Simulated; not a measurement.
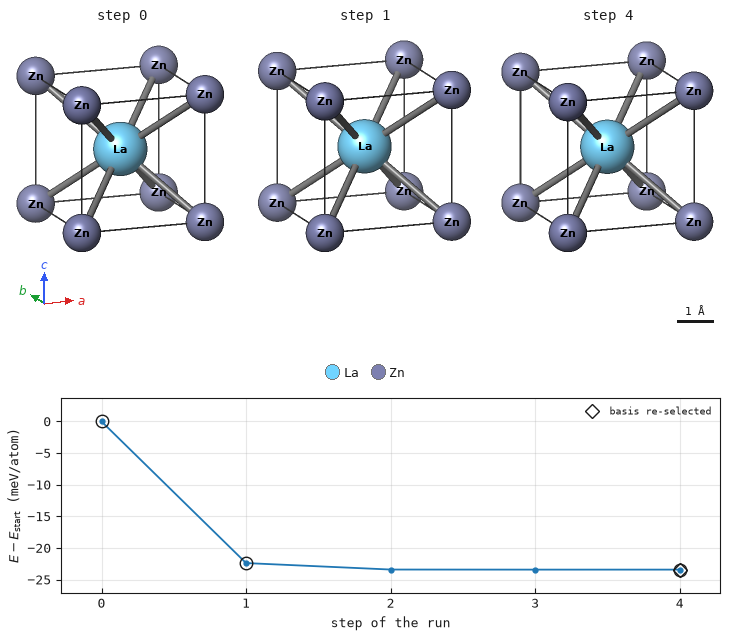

Frames of a relaxation of solid LaZn (set up in Pm-3m), marked on the history of the run. Style: ball-and-stick. Shown: the cell of the calculation, slightly off an axis.

Case: cell and atoms relaxed from 0.94 times the given volume, LAPW in place of PAW files.

Theory: DFT, PBE, all-electron LAPW, scalar-relativistic.

Input
```yaml
crystal:
  lattice:
    - [3.6734479077, 0.0, 0.0]
    - [0.0, 3.6734479077, 0.0]
    - [0.0, 0.0, 3.6734479077]
  atoms:
    - { symbol: La, position: [0.5, 0.5, 0.5] }
    - { symbol: Zn, position: [0.0, 0.0, 0.0] }
kpoints:
  mp_grid: { grid: [9, 9, 9] }
scf:
  occupations: { method: fermi_dirac, width: 0.05 }
hamiltonian:
  xc: pbe
  pseudopotentials: { kind: all_electron, lapw: { basis_error: 0.001 } }
output:
  forces: true
  stress: true
relax:
  f_tol: 0.005
  max_steps: 80
  cell: {}
```

Run as
```bash
dft run input.yaml --threads 1 --pin off --max-ram 2048MiB --backend cpu --events-out ev --progress --plain --runs-dir out
```

> Describe the path.

The energy falls by 23.4 meV per atom in 3 accepted moves (4 points after the start). All forces vanish by symmetry, so only the cell relaxes. The pressure goes from 4.09 to 0.00 GPa. The SCF was repeated once at an unchanged geometry on a basis and grid sized afresh for the cell, which shifted the energy by less than 0.05 meV per atom at most. No atom moves by more than 0.005 Å relative to the cell. The volume changes by +7.9 %, with a = b = c 3.673 → 3.767 Å (+2.6 %). Among the contacts that change: La1–Zn2 3.181 → 3.263 Å. The space group stays Pm-3m (No. 221). Energy changes below include the shifts from bases selected anew. From step 0 to 1: volume +9.7 %, energy −22.4 meV per atom. From step 1 to 4: volume −1.6 %, energy −1.0 meV per atom.

```tsv
step	E − E(0), meV/atom	pressure, GPa	volume, Å³/atom	note
0	0.00	4.09	24.785	
1	-22.38	-0.74	27.178	
2	-23.40	-0.08	26.782	
3	-23.41	0.00	26.735	
4	-23.41	0.00	26.735	same geometry, new basis
```

Run time: the run behind this (2 atoms in its input) took 35 s on one thread of Arm Neoverse V1. The host was shared, and the program was a development build.
